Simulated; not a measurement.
## Energy of SnO$_{2}$ along a strain of the cell

System: SnO$_{2}$ (12 atoms in the cell).
Method: DFT PBE, scalar-relativistic, plane waves, PAW, PAW set soft_1, no spin polarisation.

The 5 runs differ only in the geometry, by a strain of the cell at fixed fractional positions. Against run 3, the strain is εxx = η and εyy = η. The structure derives from a Materials Project entry.

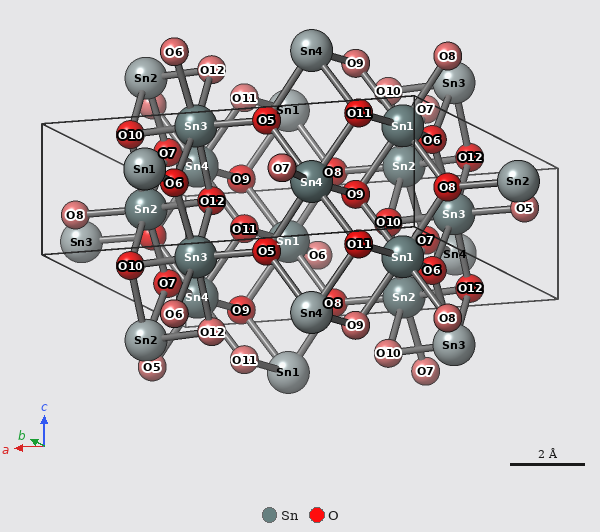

Figure 1. The structure of run 3 (ball-and-stick view of the cell 2 times as large as that of the calculation, set on its symmetry axes, seen at an oblique angle; neighbours outside the cell are drawn fainter; atoms are numbered from 1 in the order of the input).

### Input of run 3
```yaml
crystal:
  lattice:
    - [-5.4033993091, 5.4033993091, 1.8078]
    - [5.4033993091, -5.4033993091, 1.8078]
    - [5.4033993091, 5.4033993091, -1.8078]
  atoms:
    - { symbol: Sn, position: [0.3494020669, 0.1660259167, 0.5154279836] }
    - { symbol: Sn, position: [0.8339740833, 0.3494020669, 0.1833761502] }
    - { symbol: Sn, position: [0.1660259167, 0.6505979331, 0.8166238498] }
    - { symbol: Sn, position: [0.6505979331, 0.8339740833, 0.4845720164] }
    - { symbol: O, position: [0.1604917127, 0.4587329145, 0.6192246272] }
    - { symbol: O, position: [0.5412670855, 0.1604917127, 0.7017587982] }
    - { symbol: O, position: [0.4587329145, 0.8395082873, 0.2982412019] }
    - { symbol: O, position: [0.8395082873, 0.5412670855, 0.3807753728] }
    - { symbol: O, position: [0.843731647, 0.7902137866, 0.6339454336] }
    - { symbol: O, position: [0.2097862134, 0.843731647, 0.0535178604] }
    - { symbol: O, position: [0.156268353, 0.2097862134, 0.3660545664] }
    - { symbol: O, position: [0.7902137866, 0.156268353, 0.9464821396] }
basis:
  ecutwfc: 520.0
kpoints:
  mp_grid: { grid: [10, 10, 10] }
hamiltonian:
  xc: pbe
  pseudopotentials: { kind: paw, paw: { folder: soft_1 } }
scf:
  occupations: { method: gaussian, width: 0.05 }
output:
  forces: true
  stress: true
  eigenvalues: true
```

Command:
```bash
dft run input.yaml --threads 4 --pin off --max-ram 8192MiB --backend cpu --events-out ev --progress --plain --runs-dir out
```

Run 4 differs from it as follows:
```diff
-    - [-5.4033993091, 5.4033993091, 1.8078]
-    - [5.4033993091, -5.4033993091, 1.8078]
-    - [5.4033993091, 5.4033993091, -1.8078]
+    - [-5.5925, 5.5925, 1.8078]
+    - [5.5925, -5.5925, 1.8078]
+    - [5.5925, 5.5925, -1.8078]
```

### Results, with one run withheld

```tsv
run	strain parameter η (%)	free energy per atom, from the lowest run given (meV)	pressure (GPa)	gap on the mesh (eV)
1	−7.0002	36.64	3.05	1.43
2	−3.4996	0.00	−6.51	1.08
3	0.0000	34.01	−12.72	0.74
4	3.4997	?	?	?
5	7.0002	235.70	−18.80	0.26
```

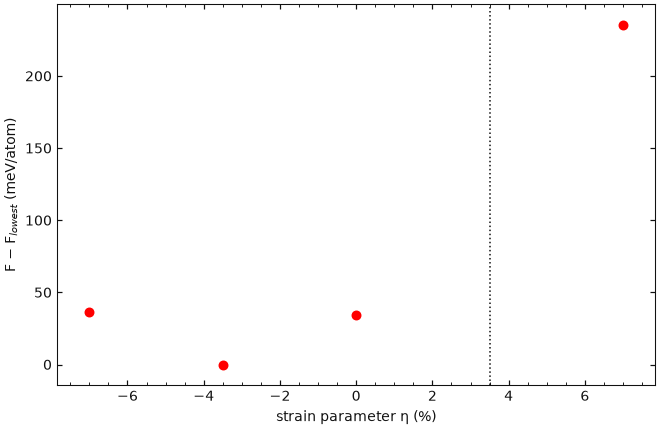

Figure 2. Free energy per atom of the runs given; the dotted line marks run 4.

Estimate the energy of run 4 from the others.

A quadratic polynomial in the coordinate, fitted to the 4 runs given, misses them by at most 5.69 meV per atom. With x = η + 0.8749, it reads F = 18.774 + 10.646 x + 2.1574 x² (meV per atom). At run 4 it gives 106.63 meV per atom, and the run itself gives 117.68. The fit has its minimum at η = −3.3422 %. The gap on the mesh goes, without turning, from 1.43 eV in run 1 to 0.26 eV in run 5; run 4 has 0.47 eV. These are gaps of this functional on this mesh, which can miss the band edges; they aren't the measured gap.

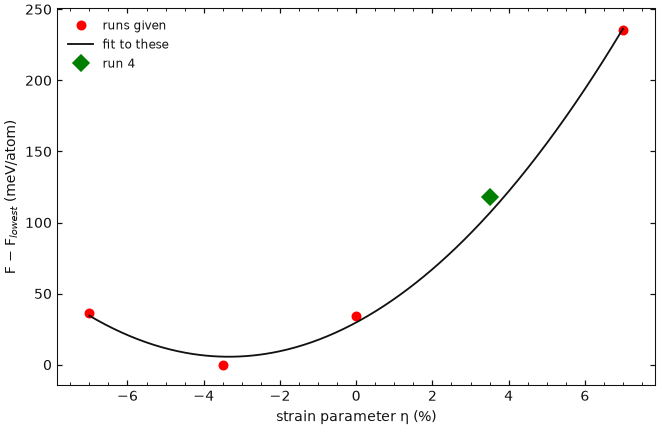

Figure 3. The fit and the withheld run.

### Output, shortened to warnings, some set-up lines, iterations and results (run 4)
```
Basis set: ecut = 520 eV, 6071 PW (Γ), FFT grids on a1+a2, a2, a3, exchange–correlation on 54×128×128 points (8 copies of the dense FFT grid, shifted against one another)
Symmetry: 8 space group operations
k-points: 144 of 1000
Initial density: superposition of atomic densities (chi_scale 0.1, normalization cell, long waves kept (reshape's long-wave potential 0.25 eV rms))
[...]
SCF iter   1: F=—  HF=-28633.511089 eV  |F-HF|=—  |Δ(HF+E_count)|=         —  Δρ=5.05e-2  dr2=3.88e0  ethr=3.10e-3  ⟨swp⟩=5.8  Hψ=37905  notcnv=0  defer=166
SCF iter   2: F=—  HF=-28632.804727 eV  |F-HF|=—  |Δ(HF+E_count)|=   7.06e-1  Δρ=2.71e-2  dr2=9.39e-1  ethr=3.10e-3  ⟨swp⟩=3.0  Hψ=18896  notcnv=0  defer=976
SCF iter   3: F=—  HF=-28632.779627 eV  |F-HF|=—  |Δ(HF+E_count)|=   2.51e-2  Δρ=1.46e-2  dr2=5.03e-1  ethr=9.03e-4  ⟨swp⟩=3.1  Hψ=16498  notcnv=0  defer=400
SCF iter   4: F=—  HF=-28632.703096 eV  |F-HF|=—  |Δ(HF+E_count)|=   7.65e-2  Δρ=4.02e-3  dr2=3.70e-2  ethr=4.84e-4  ⟨swp⟩=2.0  Hψ=13014  notcnv=0  defer=576
SCF iter   5: F=—  HF=-28632.705952 eV  |F-HF|=—  |Δ(HF+E_count)|=   2.86e-3  Δρ=1.85e-3  dr2=6.40e-3  ethr=3.56e-5  ⟨swp⟩=2.0  Hψ=12412  notcnv=0  defer=576
SCF iter   6: F=—  HF=-28632.707789 eV  |F-HF|=—  |Δ(HF+E_count)|=   1.84e-3  Δρ=5.68e-4  dr2=7.31e-4  ethr=6.15e-6  ⟨swp⟩=2.0  Hψ=10945  notcnv=0  defer=576
SCF iter   7: F=—  HF=-28632.708453 eV  |F-HF|=—  |Δ(HF+E_count)|=   6.64e-4  Δρ=8.52e-5  dr2=3.03e-5  ethr=7.03e-7  ⟨swp⟩=2.0  Hψ=11968  notcnv=0  defer=576
SCF iter   8: F=—  HF=-28632.708576 eV  |F-HF|=—  |Δ(HF+E_count)|=   1.23e-4  Δρ=1.89e-5  dr2=2.16e-6  ethr=2.91e-8  ⟨swp⟩=2.1  Hψ=11544  notcnv=0  defer=576
SCF iter   9: F=—  HF=-28632.708569 eV  |F-HF|=—  |Δ(HF+E_count)|=   7.83e-6  Δρ=6.42e-6  dr2=1.72e-7  ethr=2.07e-9  ⟨swp⟩=2.4  Hψ=12245  notcnv=0  defer=576
SCF iter  10: F=-28632.708568 eV  HF=-28632.708568 eV  |F-HF|=5.24e-10  |Δ(HF+E_count)|=   4.47e-7  Δρ=1.30e-6  dr2=5.69e-9  ethr=9.62e-11  ⟨swp⟩=12.6  Hψ=41660  notcnv=0
SCF 1 converged in 10 iterations: F = -28632.708568 eV  dr2 = 5.69e-9
SCF converged after 10 iterations
Free energy (F): -28632.708568 eV
Harris-Foulkes:  -28632.708568 eV  (|F-HF|=5.24e-10)
Internal energy: -28632.708568 eV  (E = F + TS)
E sigma→0 (E₀):  -28632.708568 eV
Fermi energy:    3.448214 eV
--- Per-component energies (eV) ---
  E_band       = -833.988146
  E_kinetic    = 1982.531175
  E_local      = -11222.326022  (includes V_loc(G=0)·N_el)
  E_nonlocal   = 993.658554
  E_hartree    = 5045.832512
  E_xc         = -1059.286641
  E_vxc        = -1030.189155  (∫ρ·V_xc dr)
  E_paw        = -18785.042711  (= ΣΔE_a)
  E_vpaw       = -1649.330360  (= ΣTr[D̂ρ^β])
  E_aug_tail   = 0.002000  (compensation charges beyond the density's cutoff)
  E_ewald      = -5588.077435
  E_smearing   = -0.000000  (= −TS)
  E_closure    = -0.000000  (closes the sum)
  Σ components = -28632.708568   (vs F -28632.708568, Δ=0.00e0)
--- Forces (eV/Å), atoms counted from 1 ---
  atom   1  Sn     0.24228679    -0.07310976     0.00000000
  atom   2  Sn    -0.07310976    -0.24228679     0.00000000
  atom   3  Sn     0.07310976     0.24228679     0.00000000
  atom   4  Sn    -0.24228679     0.07310976    -0.00000000
  atom   5  O      0.05251412    -0.04290781     0.00000000
  atom   6  O     -0.04290781    -0.05251412     0.00000000
  atom   7  O      0.04290781     0.05251412     0.00000000
  atom   8  O     -0.05251412     0.04290781    -0.00000000
  atom   9  O     -0.90811625    -0.96152386    -0.00000000
  atom  10  O     -0.96152386     0.90811625     0.00000000
  atom  11  O      0.90811625     0.96152386     0.00000000
  atom  12  O      0.96152386    -0.90811625    -0.00000000
  max |Σ_I F_I| component: 2.22e-16 eV/Å
--- Stress (GPa, compression-positive) ---
      -12.947465       0.000000       0.000000
       -0.000000     -12.947465       0.000000
        0.000000       0.000000     -23.841295
  P = ⅓ Tr σ = -16.5787 GPa (-165.787 kbar)
```

Run times: 5 timed runs behind this (PBE single point; inputs of 12 atoms) took 35 to 44 s of wall time each (median 42 s), on 4 threads of Arm Neoverse V2. The hosts were shared, so the times are rough. The program was a development build.
